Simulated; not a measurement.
B$_{24}$P$_{23}$: several calculations on one system

Part 1: Relaxation

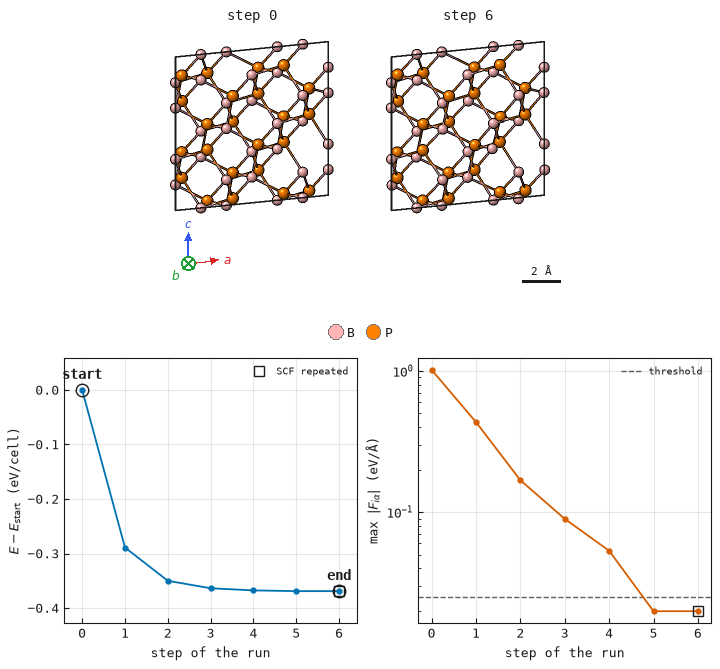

First and last geometry of a relaxation of a defect cell of composition B24P23 (coarse preliminary run), with the history of the run. The picture is a ball-and-stick view of the cell of the calculation, seen along the b axis.

Case: P vacancy (site b), charge +0, atoms relaxed at the host's cell.

All numbers below come from DFT PBE, scalar-relativistic, plane waves, PAW. Settings: plane-wave cutoff 420 eV; k-point mesh 1 × 1 × 1; occupations gaussian; smearing width 0.01 eV; collinear spin; atoms relaxed in a fixed cell; force threshold 0.025 eV/Å; at most 45 steps.

What do the curves and the structures tell?

Answer. It converged. The largest moves, 0.065 Å, are those of B atoms. Largest moves by element: B 0.065 Å, P 0.061 Å. The cell doesn't change. Some distances before and after: B–P 1.986 → 1.927 Å, B–P 1.964 → 1.920 Å, B–P 1.964 → 1.994 Å, B–P 1.986 → 1.969 Å. Among the angles between lasting bonds that change: P–B–P 109.1° → 105.1°, B–P–B 109.1° → 105.3°, B–P–B 109.1° → 105.9°. The energy falls by 0.369 eV per cell of the calculation in 5 accepted moves (6 points after the start). The largest force component goes from 1 to 0.02 eV/Å. 1 step only repeated the SCF at the same geometry. The run took 37 s on 4 threads of Intel(R) Xeon(R) Platinum 8375C CPU @ 2.90GHz (Ice Lake) (shared host), peak memory 0.86 GiB.

```json
{"step": "0", "E − E(0), meV/atom": "0.00", "largest force component, eV/Å": "1.0187", "note": ""}
{"step": "1", "E − E(0), meV/atom": "-6.15", "largest force component, eV/Å": "0.4342", "note": ""}
{"step": "2", "E − E(0), meV/atom": "-7.45", "largest force component, eV/Å": "0.1682", "note": ""}
{"step": "3", "E − E(0), meV/atom": "-7.74", "largest force component, eV/Å": "0.0895", "note": ""}
{"step": "4", "E − E(0), meV/atom": "-7.82", "largest force component, eV/Å": "0.0532", "note": ""}
{"step": "5", "E − E(0), meV/atom": "-7.85", "largest force component, eV/Å": "0.0198", "note": ""}
{"step": "6", "E − E(0), meV/atom": "-7.85", "largest force component, eV/Å": "0.0199", "note": "same geometry, SCF repeated"}
```

Limits of the set-up: the periodic images lie only 8.3 Å apart, so the values are limited by the cell's size.

Part 2: Relaxation

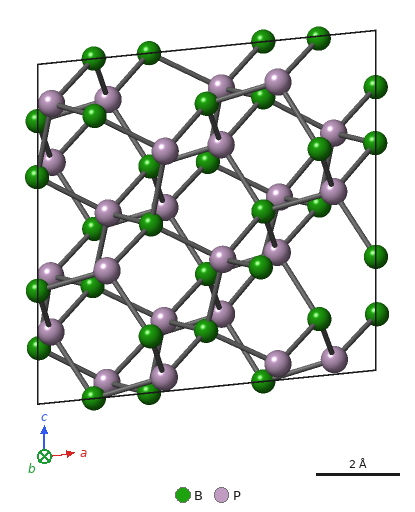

This is the input geometry for a relaxation of a defect cell of composition B₂₄P₂₃ (cell charge +1) (coarse preliminary run). A ball-and-stick model of the cell of the calculation, seen along the b axis.

Case: P vacancy (site b), charge +1, atoms relaxed at the host's cell.

Method: DFT PBE, scalar-relativistic, plane waves, PAW.

Set-up: plane-wave cutoff 420 eV; k-point mesh 1 × 1 × 1; occupations gaussian; smearing width 0.01 eV; no spin polarisation; atoms relaxed in a fixed cell; force threshold 0.025 eV/Å; at most 45 steps.

```xyz
47
Lattice="-3.1997 5.5421 -5.3056 6.3995 0.0000 -5.3056 -3.1997 -5.5421 -5.3056" Properties=species:S:1:pos:R:3 pbc="T T T"
B     0.0000   -1.8474   -2.6572
B    -1.6092    0.9252   -7.9594
B    -1.5972    0.9306   -2.6571
B     3.2057   -1.8400   -7.9594
B     0.0047    3.6890   -7.9627
B     1.5967    0.9306   -7.9596
B     1.6032    0.9148   -2.6538
B     1.5926    0.9225  -13.2683
B    -3.2041   -1.8536   -7.9596
B    -1.5923    0.9230  -13.2652
B     3.1997    3.6947   -7.9650
B     0.0000   -1.8474   -7.9559
B    -1.6044   -0.8889   -5.2816
B    -3.2276    1.8260  -10.5872
B     3.1963    1.7895  -10.5807
B     1.6045   -0.8841  -10.6071
B     1.6323   -0.9371   -5.2816
B    -0.0150    1.8360  -10.6055
B     0.0174    1.8401   -5.2999
B     3.1974   -3.6760  -10.6055
B    -4.7477   -0.8977  -10.5807
B     3.2317    1.8236   -5.3015
B     4.7512   -0.8917   -5.2751
B    -1.6365   -0.9395  -10.6071
P    -1.6121    0.9738   -5.9754
P     4.8465    0.8922   -5.9948
P     3.2492   -1.8619   -5.9754
P    -0.0507    3.6698   -5.9948
P     1.6149    0.9142   -5.9727
P    -1.6372   -4.6540   -5.9754
P     1.6036    0.9801  -11.3004
P    -3.1991   -1.8296   -5.9727
P    -1.6156    0.9154  -11.2784
P     0.0000   -1.8474  -11.2968
P     0.0000   -1.8474   -5.9695
P    -1.5782   -0.9282   -3.2852
P    -3.2067    1.8684   -8.5908
P     3.1983    1.8461   -8.6547
P     1.6028   -0.9156   -8.6277
P     1.5852   -0.9402   -3.2852
P    -0.0082    1.8426   -8.6234
P     0.0082    1.8427   -3.3177
P     3.1997   -3.6853   -8.6234
P    -4.7978   -0.9243   -8.6547
P     0.0055   -3.7013   -8.6277
P     1.5995    4.6203   -8.6547
P    -1.6083   -0.9251   -8.6277
```

What does the optimiser find from here?

The energy falls by 60.6 meV per cell of the calculation in 3 geometry steps. The largest force component goes from 0.32 to 0.021 eV/Å. The largest moves, 0.032 Å, are those of B15, B21 and B23. B15 goes along [1 1 2]. By element the largest moves are B 0.032 Å, P 0.031 Å. The lattice vectors keep their values. Near-neighbour distances that change, for instance: B15–P38 1.927 → 1.943 Å, B18–P41 1.982 → 1.994 Å, B13–P36 1.997 → 2.009 Å, B10–P33 1.987 → 1.996 Å. Among the angles between lasting bonds that change: B1–P37–B14 110.2° → 108.1°. The run took 11 s on 4 threads of Intel(R) Xeon(R) Platinum 8375C CPU @ 2.90GHz (Ice Lake), with other jobs on the host, peak memory 0.65 GiB.

Limits of the set-up: the periodic images lie only 8.3 Å apart, so the values are limited by the cell's size; the cell is charged, on a uniform background, and energies carry no finite-size correction.

Part 3: Defect

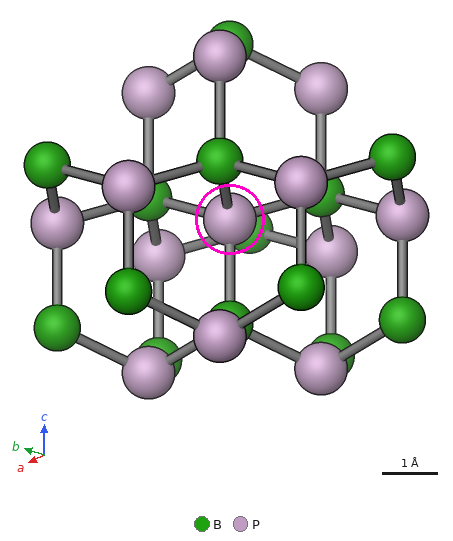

Perfect BP. Style: ball-and-stick. Shown: the atoms within 3.8 Å of one point, from a free direction.

The calculation used DFT PBE, scalar-relativistic, plane waves, PAW. Set-up: plane-wave cutoff 420 eV; k-point mesh 1 × 1 × 1; occupations gaussian; smearing width 0.01 eV; collinear spin. The cell is small and the k-mesh coarse, so the numbers are rough. A uniform background neutralises the charged cell. The axes drawn are those of the host's conventional cell.

A phosphorus atom is taken out (a vacancy) at the ringed place, in charge state +2. The supercell has 48 sites, and the atoms are relaxed at the host's cell.

> How do the neighbours respond?

Around the empty P site the host had 4 B at 1.96 to 1.99 Å; after relaxation the nearest atoms are 4 B at 2.01 to 2.03 Å. Of the host's atoms, a boron atom moves furthest from its site, by 0.07 Å.

The relaxed defect, seen from the same direction:

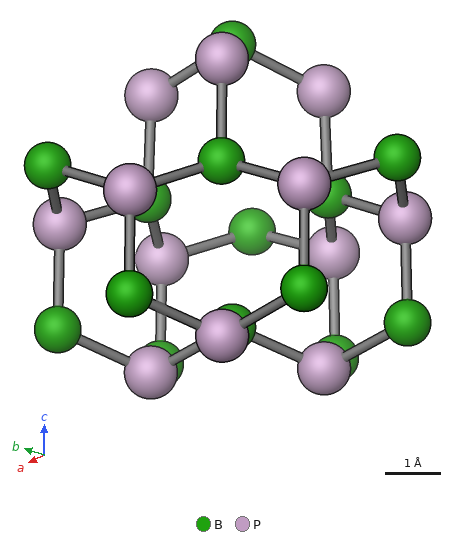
